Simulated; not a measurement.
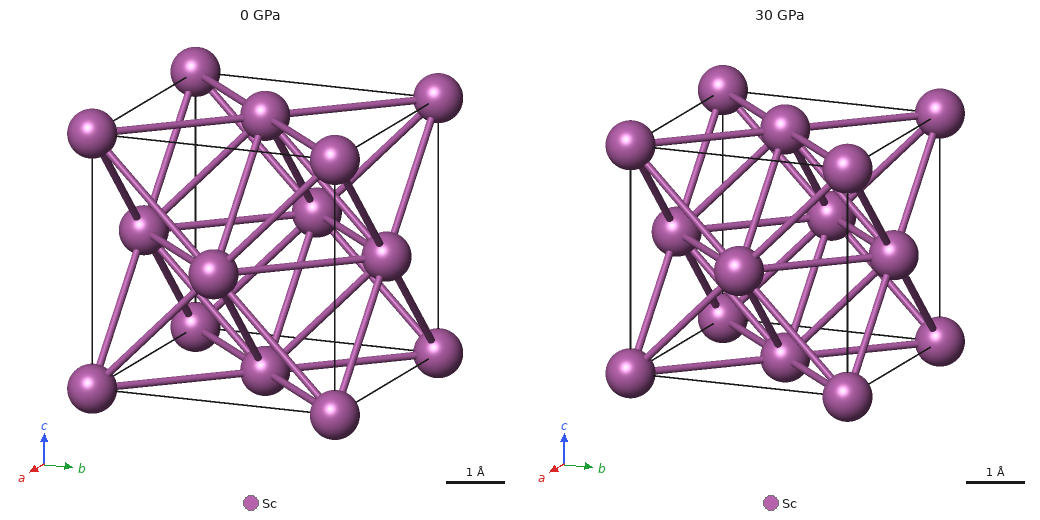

Sc, face-centred cubic (Cu type), space group Fm-3m (No. 225), relaxed (cell and atoms) under a series of hydrostatic pressures; the conventional cell is drawn at the lowest and the highest, to one scale (sticks follow a distance rule). The start was a structure as deposited in the Crystallography Open Database. This isn't the form of Sc at room conditions, which is hcp.

Alike in all runs: unnamed code; functional PBEsol; potentials built-in PAW; cutoff 420 eV; k mesh 10 × 10 × 10 on the run's cell of 1 atom; occupations fermi-dirac, width 0.05 eV; no spin polarisation; no spin-orbit coupling.

| pressure (GPa) | volume (Å³/atom) | a (Å) |
| --- | --- | --- |
| 0.0 | 23.612 | 4.554 |
| 2.0 | 22.800 | 4.501 |
| 5.0 | 21.763 | 4.432 |
| 10.0 | ? | ? |
| 20.0 | 18.312 | 4.184 |
| 30.0 | 16.875 | 4.072 |

Fit a third-order Birch-Murnaghan equation to the rows given and use it to fill in the volume that is left out.

The fit gives V0 = 23.63 Å³/atom, B0 = 52 GPa and B0′ = 3.3, which puts the volume at 10.0 GPa at 20.34 Å³/atom. The run gave volume 20.355 Å³/atom; a 4.334 Å.

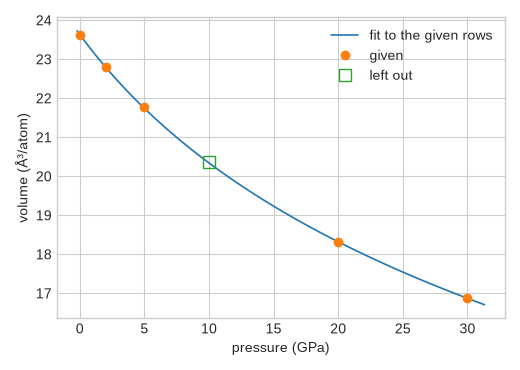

Volume against pressure, with the fit. The structure was kept in its own symmetry, so a change to another phase within this range wouldn't be seen.

Caveat: the plane-wave basis is chosen anew once the cell has moved, so the energies of steps on either side of that aren't comparable.

Timing: 6 timed runs behind this (PBEsol cell relaxation) took 2.1 to 3.1 s of wall time each (median 2.6 s), on 2 threads of Arm Neoverse V1. Launch command: `dft run input.yaml --threads 2 --pin off --max-ram 5632MiB --backend cpu --events-out ev --progress --plain --runs-dir out`. The hosts were shared, and the program was a development build.
